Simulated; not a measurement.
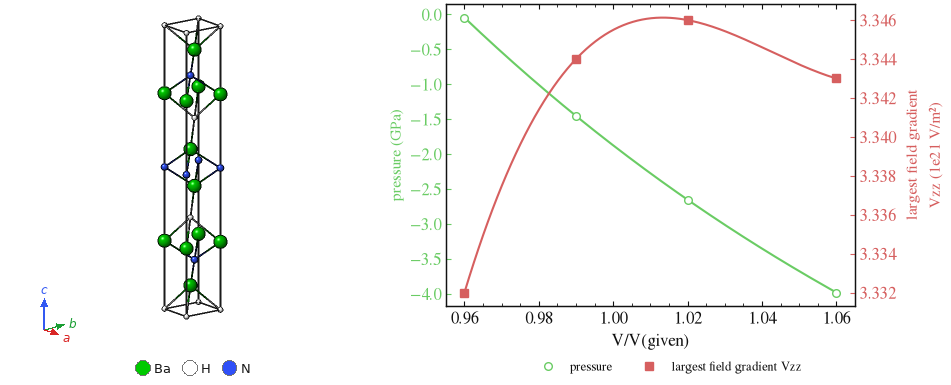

The figure shows the pressure and largest field gradient Vzz against V/V(given) for Ba₂HN, space group R-3m (No. 166). The conventional cell is drawn beside the plot.

Cell as given: a = 7.216 Å, b = 7.216 Å, c = 7.216 Å, α = 32.40°, β = 32.40°, γ = 32.40°; 4 atoms.

How it was computed, with an electronic-structure code: periodic Kohn-Sham DFT of a crystal at fixed atoms, scaled to the stated factor times the given cell; pressure positive in compression. Level: PBEsol.

method all-electron PAW; relativity scalar; k mesh 9×9×9; occupations Fermi–Dirac; smearing width 0.01 eV; nucleus Gaussian.

V(given) is 23.97 Å³/atom.

The numbers behind the figure:

| V/V(given) | pressure (GPa) | largest field gradient Vzz (1e21 V/m²) |
| --- | --- | --- |
| 0.96 | −0.046 | 3.332 |
| 0.99 | −1.454 | 3.344 |
| 1.02 | −2.654 | 3.346 |
| 1.06 | −3.983 | 3.343 |

Keep in mind: field gradient without spin-orbit coupling on heavy atoms; no spin-orbit coupling on heavy atoms; the volumes run don't bracket the minimum of the energy, so any equilibrium value is extrapolated; the atomic fractions, and in a volume scan the shape, are frozen while scaling, which makes layered, chain and framework solids too stiff.

Time and hardware: 4 timed runs behind this (inputs of 4 atoms) took 31 to 41 s of wall time each, on one thread of Arm Neoverse V1. Launch command: `dft run input.yaml --threads 1 --pin off --max-ram 4096MiB --backend cpu --events-out ev --progress --plain --runs-dir out`. The hosts were shared, and the program was a development build.
